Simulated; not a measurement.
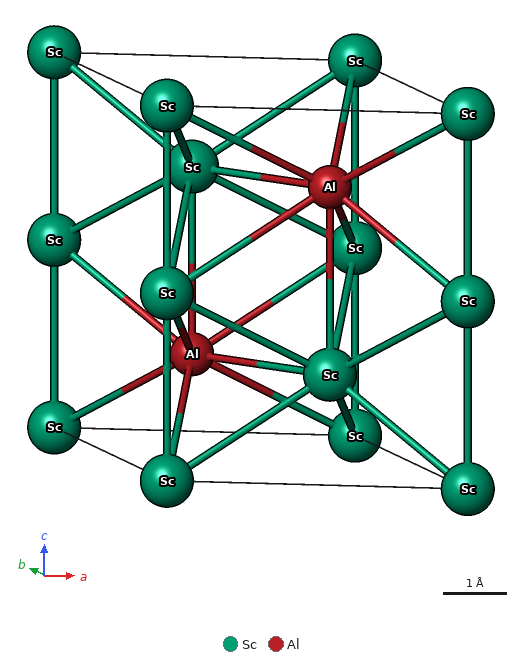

Normal modes of solid Sc₂Al, space group P6₃/mmc (No. 194), at the zone centre. Style: ball-and-stick. Shown: the cell of the calculation, slightly off an axis.

Method: DFT PBEsol, scalar-relativistic, plane waves, PAW. (plane-wave cutoff 420 eV; k-point mesh 12 × 12 × 6; occupations fermi dirac; smearing width 0.15 eV; no spin polarisation)

The frequencies depend somewhat on the k-mesh and the smearing.

Give the spectrum at this point.

The calculation's cell holds 6 atoms, so there are 15 optical modes, in 10 levels. The optical modes span 2B₁g + 2E₂g + E₂u + 2A₂u + 2E₁u + B₂u. No level is unstable.

```tsv
level	symmetry	frequency (cm⁻¹)	activity
1	B₁g	92	silent
2	E₂g	145	Raman-active
3	E₂u	169	silent
4	A₂u	204	infrared-active
5	E₁u	206	infrared-active
6	B₁g	226	silent
7	A₂u	230	infrared-active
8	B₂u	238	silent
9	E₂g	300	Raman-active
10	E₁u	305	infrared-active
```

In this calculation the crystal has no gap, so free carriers would screen its infrared response.

The modes drawn as arrows (one member of each degenerate set), 6 of the levels:

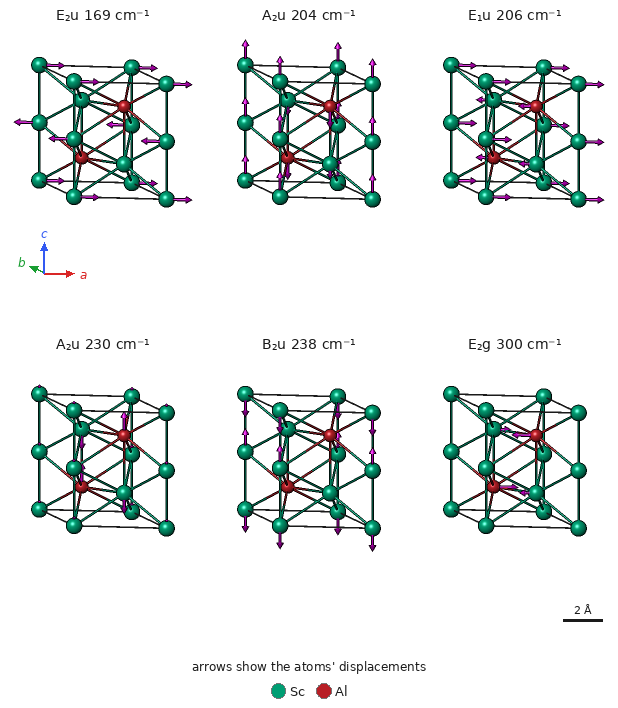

Cost: the PBEsol phonon run behind this took 2.2 min (wall time) on 2 threads of AMD EPYC 9R45 (Zen 5), with a peak memory of 3.7 GiB. Command: `dft run input.yaml --threads 2 --pin off --max-ram 6144MiB --backend cpu --events-out ev --progress --plain --runs-dir out`. The host was shared with other jobs. The program was a development build.
